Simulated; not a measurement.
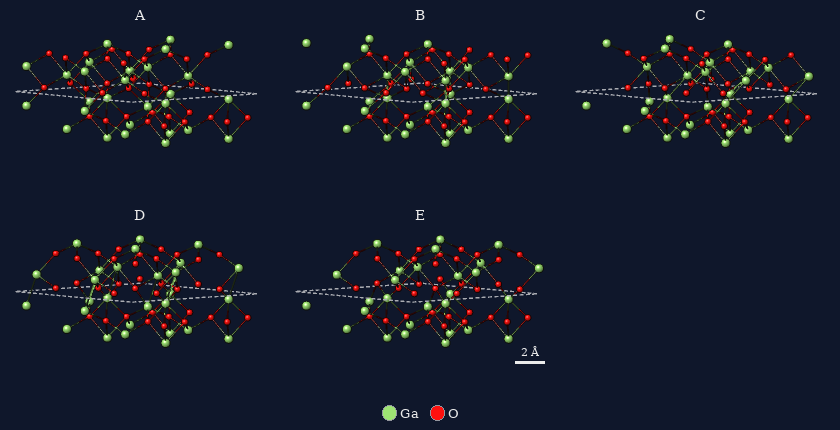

A scan of solid Ga₂O₃ (R-3c) along one coordinate. Style: ball-and-stick. Shown: the layers on both sides of the dashed plane, from the side, nearly along that plane.

Theory: DFT r2SCAN, scalar-relativistic, plane waves, PAW. Set-up: plane-wave cutoff 500 eV; k-point mesh 5 × 5 × 3; occupations gaussian; smearing width 0.05 eV; no spin polarisation. Energies (free energies at the smearing named) are counted from the relaxed crystal.

What is being scanned?

Answer. The crystal above a cut along the (0 0 1) plane of the conventional cell (between a plane of Ga below and one of O above, 0.82 Å apart) is slid rigidly by fractions of an in-plane lattice vector 8.63 Å long (a generalised stacking fault). In the frames the slip is 0.00 (A), 0.333 (B), 0.50 (C), 0.75 (D), 0.917 (E). One cut stands in each cell, which starts 9.0 Å high; nothing is relaxed, and the dashed outline marks the cut. Their energies are 0 mJ/m², 7714 mJ/m², 19316 mJ/m², 9904 mJ/m², 4185 mJ/m².

Run times: 12 of the runs behind this (r2SCAN single point; inputs of 20 atoms) needed 13 to 33 s of wall time each (median 32 s), on 2 threads of AMD EPYC 9R45 (Zen 5). The hosts were shared with other jobs. The program was a development build.
